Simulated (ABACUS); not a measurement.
Single-point calculation, with input and output: GaN (part 1 of 2)

The run: single-point calculation of GaN (F-43m, 2 atoms in the cell). Method and program: Kohn-Sham DFT of a periodic cell, PBEsol, PseudoDojo NC SR 0.4.1 PBEsol standard, no spin polarisation (ABACUS 3.10.1).

The structure derives from a Materials Project entry.

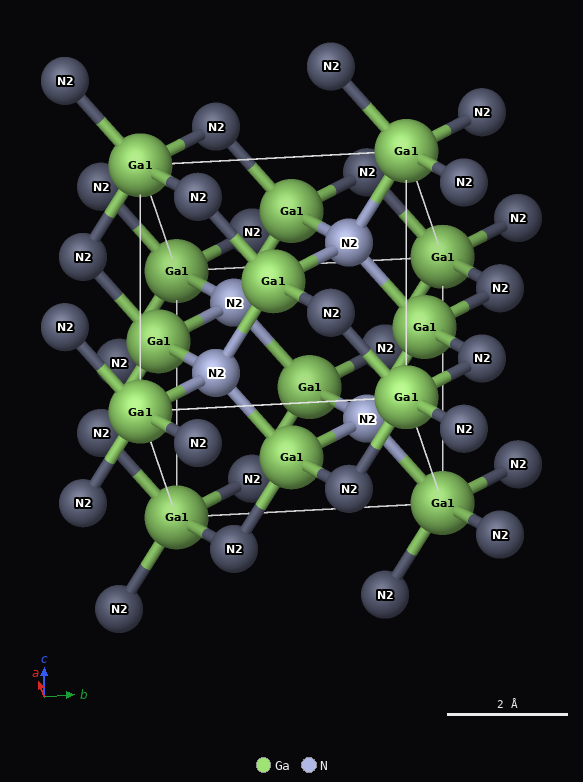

**Figure 1.** The structure (ball-and-stick view of the cell 4 times as large as that of the calculation, set on its symmetry axes, seen at an oblique angle; neighbours outside the cell are drawn fainter; atoms are numbered from 1 in the order of the input). An atom can appear more than once, as a periodic image. Near neighbours in the periodic cell (some may lie outside the picture): Ga has 4 N at 1.95 Å; N has 4 Ga at 1.95 Å.

### Results in brief

```csv
quantity,value
outcome,converged
space group (tolerance 0.01 Å),F-43m (216)
electrons treated,18
free energy,−2360.0511 eV
Fermi energy,11.354 eV
gap on the k-point mesh,1.71 eV
pressure,−0.94 GPa
largest force (length of the vector),under 0.001 eV/Å
hardware,"4 threads of Intel Xeon (Sapphire Rapids), 32 GiB of memory available, shared host"
```

### The input
```
INPUT_PARAMETERS
suffix              GaN
calculation         scf
basis_type          pw
pseudo_dir          ./
symmetry            1
dft_functional      pbesol
ecutwfc             84
pseudo_rcut         7
nspin               1
nbands              13
ks_solver           dav
smearing_method     fd
smearing_sigma      0.00367493
scf_thr             1e-08
scf_nmax            100
mixing_type         broyden
mixing_beta         0.7
cal_force           1
cal_stress          1
kpar                4
```

### File STRU
```
ATOMIC_SPECIES
Ga 69.7230 Ga.upf
N 14.0070 N.upf

LATTICE_CONSTANT
1.8897261246

LATTICE_VECTORS
0.0000000000 2.2535006075 2.2535006075
2.2535006075 0.0000000000 2.2535006075
2.2535006075 2.2535006075 0.0000000000

ATOMIC_POSITIONS
Direct

Ga
0.0
1
0.0000000000 0.0000000000 0.0000000000 1 1 1

N
0.0
1
0.2500000000 0.2500000000 0.2500000000 1 1 1
```

### File KPT
```
K_POINTS
0
Gamma
10 10 10 0 0 0
```

Launch command:
```bash
OMP_NUM_THREADS=1 mpirun -np 4 abacus > log
```

### What the program printed
```
ABACUS v3.10.1

               Atomic-orbital Based Ab-initio Computation at UStc

 ------------------------------------------------------------------------------------

 READING GENERAL INFORMATION
                           global_out_dir = OUT.GaN/
                           global_in_card = INPUT
                               pseudo_dir = ./
                              orbital_dir =
                                    DSIZE = 4
                                    GSIZE = 1

 READING UNITCELL INFORMATION
                                    ntype = 2
                  lattice constant (Bohr) = 1.88973
              lattice constant (Angstrom) = 1

 READING ATOM TYPE 1
                               atom label = Ga
                      L=0, number of zeta = 1
                      L=1, number of zeta = 1
                      L=2, number of zeta = 1
             number of atom for this type = 1

 READING ATOM TYPE 2
                               atom label = N
                      L=0, number of zeta = 1
                      L=1, number of zeta = 1
                      L=2, number of zeta = 1
             number of atom for this type = 1

                        TOTAL ATOM NUMBER = 2
DIRECT COORDINATES
    atom                   x                   y                   z     mag                  vx                  vy                  vz
taud_Ga1            0.0000000000        0.0000000000        0.0000000000  0.0000        0.0000000000        0.0000000000        0.0000000000
taud_N1            0.2500000000        0.2500000000        0.2500000000  0.0000        0.0000000000        0.0000000000        0.0000000000

                          Volume (Bohr^3) = 154.454
                             Volume (A^3) = 22.8877

 Lattice vectors: (Cartesian coordinate: in unit of a_0)
                   +0             +2.2535             +2.2535
              +2.2535                  +0             +2.2535
              +2.2535             +2.2535                  +0
 Reciprocal vectors: (Cartesian coordinate: in unit of 2 pi/a_0)
            -0.221877           +0.221877           +0.221877
            +0.221877           -0.221877           +0.221877
            +0.221877           +0.221877           -0.221877
 The esolver type has been set to : ksdft_pw

                PAO radial cut off (Bohr) = 7

 Read in pseudopotential file is Ga.upf
                     pseudopotential type = NC
          exchange-correlation functional = PBESOL
                 nonlocal core correction = 1
                        valence electrons = 13
                                     lmax = 2
                           number of zeta = 3
                     number of projectors = 6
                           L of projector = 0
                           L of projector = 0
                           L of projector = 1
                           L of projector = 1
                           L of projector = 2
                           L of projector = 2
                PAO radial cut off (Bohr) = 7

 Read in pseudopotential file is N.upf
                     pseudopotential type = NC
          exchange-correlation functional = PBESOL
                 nonlocal core correction = 1
                        valence electrons = 5
                                     lmax = 1
                           number of zeta = 2
                     number of projectors = 4
                           L of projector = 0
                           L of projector = 0
                           L of projector = 1
                           L of projector = 1
     initial pseudo atomic orbital number = 13

 SETUP THE ELECTRONS NUMBER
            electron number of element Ga = 13
      total electron number of element Ga = 13
             electron number of element N = 5
       total electron number of element N = 5
            AUTOSET number of electrons:  = 18
                           occupied bands = 9
                                   NBANDS = 13
                                   NLOCAL = 18

%%%%%%%%%%%%%%%%%%%%%%%%%%%%%%%%%%%%%%%%%%%%%%%%%%%%%%%%%%%%%%%%%%%%%%%%%%%%%%%%%%%%%%%%%%%%%%%%%%%%%%%%%%
 Warning: the number of valence electrons in pseudopotential > 3 for Ga: [Ar] 3d10 4s2 4p1
 Pseudopotentials with additional electrons can yield (more) accurate outcomes, but may be less efficient.
 If you're confident that your chosen pseudopotential is appropriate, you can safely ignore this warning.
%%%%%%%%%%%%%%%%%%%%%%%%%%%%%%%%%%%%%%%%%%%%%%%%%%%%%%%%%%%%%%%%%%%%%%%%%%%%%%%%%%%%%%%%%%%%%%%%%%%%%%%%%%

 SETUP THE PLANE WAVE BASIS
 energy cutoff for charge/potential (unit:Ry) = 336
            fft grid for charge/potential = [ 36, 36, 36 ]
                        fft grid division = [ 1, 1, 1 ]
        big fft grid for charge/potential = [ 36, 36, 36 ]
                                     nbxx = 46656
                                     nrxx = 46656

 SETUP PLANE WAVES FOR CHARGE/POTENTIAL
                    number of plane waves = 16145
                         number of sticks = 847

 PARALLEL PW FOR CHARGE/POTENTIAL
     PROC   COLUMNS(POT)             PW
        1            847          16145
 --------------- sum -------------------
        1            847          16145
                            number of |g| = 208
                                  max |g| = 30.3253
                                  min |g| = 0

----------- Double Check Mixing Parameters Begin ------------
mixing_type: broyden
mixing_beta: 0.7
mixing_gg0: 1
mixing_gg0_min: 0.1
mixing_ndim: 8
----------- Double Check Mixing Parameters End ------------

 LATTICE VECTORS: (CARTESIAN COORDINATE: IN UNIT OF A0)
                   +0             +2.2535             +2.2535
              +2.2535                  +0             +2.2535
              +2.2535             +2.2535                  +0
                       right hand lattice = 1
                                   NORM_A = 3.18693
                                   NORM_B = 3.18693
                                   NORM_C = 3.18693
                           ALPHA (DEGREE) = 60
                           BETA  (DEGREE) = 60
                           GAMMA (DEGREE) = 60

 The lattice vectors have been changed (STRU_SIMPLE.cif)

(for optimal symmetric configuration:)
                             BRAVAIS TYPE = 3
                     BRAVAIS LATTICE NAME = 03. Cubic F (face-centered)
                                    ibrav = 3
                                    IBRAV = 3
                                  BRAVAIS = FACE CENTERED CUBIC
                       LATTICE CONSTANT A = 4.507
Original cell was already a primitive cell.
                        ROTATION MATRICES = 48
              PURE POINT GROUP OPERATIONS = 24
                   SPACE GROUP OPERATIONS = 24
                                       C2 = 3
                                       C3 = 8
                                       C4 = 0
                                       C6 = 0
                                       S1 = 6
                                       S3 = 0
                                       S4 = 6
                                       S6 = 0
                              POINT GROUP = T_d
                                       C2 = 3
                                       C3 = 8
                                       C4 = 0
                                       C6 = 0
                                       S1 = 6
                                       S3 = 0
                                       S4 = 6
                                       S6 = 0
               POINT GROUP IN SPACE GROUP = T_d

 SETUP K-POINTS
                                    nspin = 1
                   Input type of k points = Monkhorst-Pack(Gamma)
                                   nkstot = 1000
                       right hand lattice = 1
(for reciprocal lattice: )
                             BRAVAIS TYPE = 2
                     BRAVAIS LATTICE NAME = 02. Cubic I (body-centered)
                                    ibrav = 2
                       right hand lattice = 1
(for k-lattice: )
                             BRAVAIS TYPE = 2
                     BRAVAIS LATTICE NAME = 02. Cubic I (body-centered)
                                    ibrav = 2
                       right hand lattice = 1
                        ROTATION MATRICES = 48
                               nkstot_ibz = 47
K-POINTS REDUCTION ACCORDING TO SYMMETRY
     IBZ    DIRECT_X    DIRECT_Y    DIRECT_Z  WEIGHT  ibz2bz
       1  0.00000000  0.00000000  0.00000000  0.0010       0
       2  0.10000000  0.10000000  0.10000000  0.0080       1
       3  0.20000000  0.20000000  0.20000000  0.0080       2
       4  0.30000000  0.30000000  0.30000000  0.0080       3
       5  0.40000000  0.40000000  0.40000000  0.0080       4
       6  0.50000000  0.50000000  0.50000000  0.0040       5
       7  0.10000000  0.10000000  0.00000000  0.0060      11
       8  0.20000000  0.20000000  0.10000000  0.0240      12
       9  0.30000000  0.30000000  0.20000000  0.0240      13
      10  0.40000000  0.40000000  0.30000000  0.0240      14
      11  0.50000000  0.50000000  0.40000000  0.0240      15
      12  0.50000000  0.40000000  0.40000000  0.0240      16
      13  0.40000000  0.30000000  0.30000000  0.0240      17
      14  0.30000000  0.20000000  0.20000000  0.0240      18
      15  0.10000000  0.10000000  0.20000000  0.0120      19
      16  0.20000000  0.20000000  0.00000000  0.0060      22
      17  0.30000000  0.30000000  0.10000000  0.0240      23
      18  0.40000000  0.40000000  0.20000000  0.0240      24
      19  0.50000000  0.50000000  0.30000000  0.0240      25
      20 -0.40000000  0.40000000  0.40000000  0.0240      26
      21  0.50000000  0.30000000  0.30000000  0.0240      27
      22  0.40000000  0.20000000  0.20000000  0.0120      28
      23  0.30000000  0.30000000  0.00000000  0.0060      33
      24  0.40000000  0.40000000  0.10000000  0.0240      34
      25  0.50000000  0.50000000  0.20000000  0.0240      35
      26 -0.30000000  0.40000000  0.40000000  0.0240      36
      27 -0.40000000  0.30000000  0.30000000  0.0120      37
      28  0.40000000  0.40000000  0.00000000  0.0060      44
      29  0.50000000  0.50000000  0.10000000  0.0240      45
      30 -0.20000000  0.40000000  0.40000000  0.0120      46
[... 17 further k points ...]

                               nkstot now = 47
[... K-POINTS DIRECT COORDINATES: 47 rows ...]
```
